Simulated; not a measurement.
System: GaN, space group F-43m (No. 216).

Structure:
```
Ga N
1.0
     0.00000    2.13753    2.13753
     2.13753    0.00000    2.13753
     2.13753    2.13753    0.00000
Ga N
1 1
Direct
  0.00000 0.00000 0.00000
  0.75000 0.75000 0.75000
```

Calculation: optical phonons of an insulator on the approach to the zone centre along x, y and z with the field of polar modes, imaginary frequencies are negative, field response on a mesh refined by the program; plane waves with PAW datasets. Level: PBEsol, no spin polarisation.

- wave cutoff: 420 eV
- k mesh: 10×10×10
- occupations: fixed
- pressure: 40 GPa

Predict the polar optical modes, transverse and longitudinal, approaching the zone centre along x.

The transverse (TO, twofold) lines lie at 670.3 and the longitudinal (LO) ones at 848.2 cm⁻¹, the same along x, y and z by the cubic symmetry.

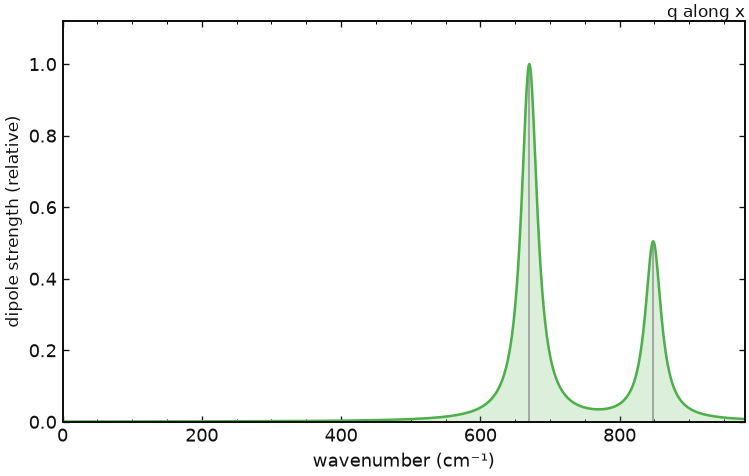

Lines are broadened by Lorentzians of 28 cm⁻¹ full width; the spectrum is scaled to its strongest line.

The PBEsol phonon run behind this took 1.7 min on one thread of Intel Xeon at 2.5 GHz (Skylake/Cascade Lake), with a peak memory of 0.56 GiB. Command: `dft run input.yaml --threads 1 --pin off --max-ram 3072MiB --backend cpu --events-out ev --progress --plain --runs-dir out`. The host was shared with other jobs. The program was a development build.
